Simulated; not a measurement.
# Energy of Al along a strain of the cell

System: Al (1 atom in the cell).
Method: DFT PBEsol, scalar-relativistic, plane waves, PAW, no spin polarisation.

The 5 runs differ only in the geometry, by a strain of the cell at fixed fractional positions. Against run 3, the strain is εxx = η and εyy = η. The structure derives from an entry of the Crystallography Open Database.

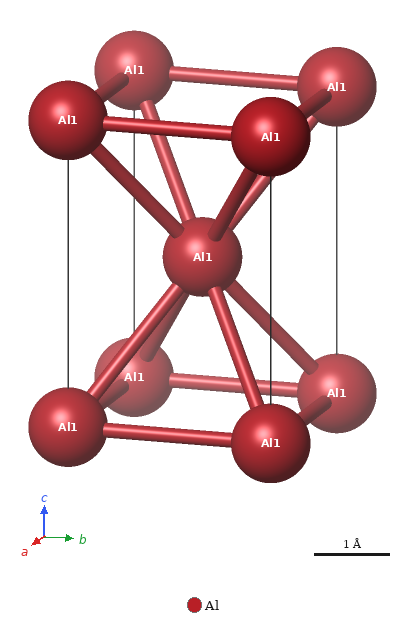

Figure 1. The structure of run 3 (ball-and-stick view of the cell 2 times as large as that of the calculation, set on its symmetry axes, seen slightly off an axis; atoms are numbered from 1 in the order of the input). An atom can appear more than once, as a periodic image.

### Input of run 3
```yaml
crystal:
  lattice:
    - [0.0, 2.02398, 2.125179]
    - [2.02398, 0.0, 2.125179]
    - [2.02398, 2.02398, 0.0]
  atoms:
    - { symbol: Al, position: [0.0, 0.0, 0.0] }
basis:
  ecutwfc: 420
kpoints:
  mp_grid: { grid: [20, 20, 20] }
hamiltonian:
  xc: pbesol
scf:
  occupations: { method: gaussian, width: 0.15 }
output:
  forces: true
  stress: true
  eigenvalues: true
```

Command:
```bash
dft run input.yaml --threads 1 --pin off --max-ram 2560MiB --backend cpu --events-out ev --progress --plain --runs-dir out
```

Run 2 differs from it as follows:
```diff
-    - [0.0, 2.02398, 2.125179]
-    - [2.02398, 0.0, 2.125179]
-    - [2.02398, 2.02398, 0.0]
+    - [0.0, 1.9733805, 2.125179]
+    - [1.9733805, 0.0, 2.125179]
+    - [1.9733805, 1.9733805, 0.0]
```

### Results, with one run withheld

| run | strain parameter η (%) | free energy per atom, from the lowest run given (meV) | pressure (GPa) |
| --- | --- | --- | --- |
| 1 | −5.0000 | 2.84 | 3.43 |
| 2 | −2.5000 | ? | ? |
| 3 | 0.0000 | 0.00 | −5.00 |
| 4 | 2.5000 | 32.39 | −7.56 |
| 5 | 5.0000 | 79.30 | −9.36 |

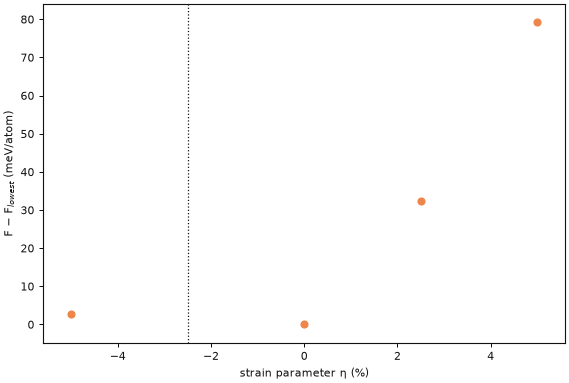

Figure 2. Free energy per atom of the runs given; the dotted line marks run 2.

What should run 2 give?

A quadratic polynomial in the coordinate, fitted to the 4 runs given, misses them by at most 1.75 meV per atom. With x = η − 0.6250, it reads F = 6.7704 + 9.7323 x + 1.5991 x² (meV per atom). At run 2 it gives −8.03 meV per atom, and the run itself gives −12.38. The fit has its minimum at η = −2.4181 %.

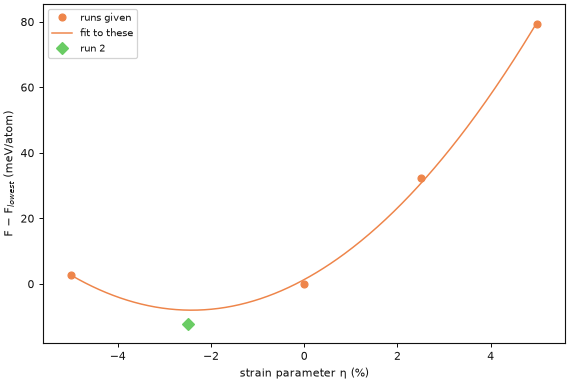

Figure 3. The fit and the withheld run.

### Output, shortened to warnings, some set-up lines, iterations and results (run 2)
```
Basis set: ecut = 420 eV, 331 PW (Γ), exchange–correlation on 40×40×40 points (8 copies of the dense FFT grid, shifted against one another)
Symmetry: 16 space group operations
k-points: 641 of 8000
Initial density: superposition of atomic densities (neutral atoms: chi_scale 0, normalization atom), corrected by the library's trained network
[...]
SCF iter   1: F=—  HF=-524.538139 eV  |F-HF|=—  |Δ(HF+E_count)|=         —  Δρ=6.24e-4  dr2=2.30e-5  ethr=1.77e-3  ⟨swp⟩=4.7  Hψ=32364  notcnv=0
SCF iter   2: F=—  HF=-524.538167 eV  |F-HF|=—  |Δ(HF+E_count)|=   2.84e-5  Δρ=3.14e-4  dr2=5.56e-6  ethr=7.67e-7  ⟨swp⟩=2.0  Hψ=9788  notcnv=0
SCF iter   3: F=-524.538174 eV  HF=-524.538174 eV  |F-HF|=9.10e-9  |Δ(HF+E_count)|=   6.77e-6  Δρ=1.30e-5  dr2=2.82e-8  ethr=1.85e-7  ⟨swp⟩=1.1  Hψ=3615  notcnv=0
SCF iter   4: F=-524.538174 eV  HF=-524.538174 eV  |F-HF|=1.27e-9  |Δ(HF+E_count)|=   5.21e-9  Δρ=4.74e-6  dr2=3.74e-9  ethr=9.40e-10  ⟨swp⟩=1.6  Hψ=4175  notcnv=0
SCF iter   5: F=-524.538174 eV  HF=-524.538174 eV  |F-HF|=1.74e-11  |Δ(HF+E_count)|=   1.12e-9  Δρ=4.64e-7  dr2=4.15e-11  ethr=1.25e-10  ⟨swp⟩=1.3  Hψ=3743  notcnv=0
SCF iter   6: F=-524.538174 eV  HF=-524.538174 eV  |F-HF|=6.82e-13  |Δ(HF+E_count)|=  1.76e-11  Δρ=6.45e-8  dr2=7.93e-13  ethr=1.38e-12  ⟨swp⟩=2.0  Hψ=12814  notcnv=0
SCF 1 converged in 6 iterations: F = -524.538174 eV  dr2 = 7.93e-13
SCF converged after 6 iterations
Free energy (F): -524.538174 eV
Harris-Foulkes:  -524.538174 eV  (|F-HF|=6.82e-13)
Internal energy: -524.533516 eV  (E = F + TS)
E sigma→0 (E₀):  -524.535845 eV
Entropy (-TS):   -0.004658 eV (-4.658 meV/atom)
Fermi energy:    7.827027 eV
--- Per-component energies (eV) ---
  E_band       = 10.325167
  E_kinetic    = 22.777871
  E_local      = 9.694943  (includes V_loc(G=0)·N_el)
  E_nonlocal   = 10.380824
  E_hartree    = 0.100686
  E_xc         = -39.373562
  E_vxc        = -29.119351  (∫ρ·V_xc dr)
  E_paw        = -454.704566  (= ΣΔE_a)
  E_vpaw       = -3.610489  (= ΣTr[D̂ρ^β])
  E_aug_tail   = -0.000002  (compensation charges beyond the density's cutoff)
  E_ewald      = -73.428849
  E_core_change = 0.019139  (= ΣΔE_core)
  E_smearing   = -0.004658  (= −TS)
  E_closure    = 0.000000  (closes the sum)
  Σ components = -524.538174   (vs F -524.538174, Δ=0.00e0)
--- Forces (eV/Å), atoms counted from 1 ---
  atom   1  Al    -0.00000000     0.00000000    -0.00000000
  max |Σ_I F_I| component: 2.47e-32 eV/Å
--- Stress (GPa, compression-positive) ---
        0.066089       0.000000       0.000000
        0.000000       0.066089       0.000000
        0.000000       0.000000      -4.415690
  P = ⅓ Tr σ = -1.4278 GPa (-14.278 kbar)
```

Cost: 5 timed runs behind this (PBEsol single point) needed 0.71 to 1.5 s of wall time each (median 1.3 s), on one thread of AMD EPYC 9R45 (Zen 5). The hosts were shared with other jobs. The program was a development build.
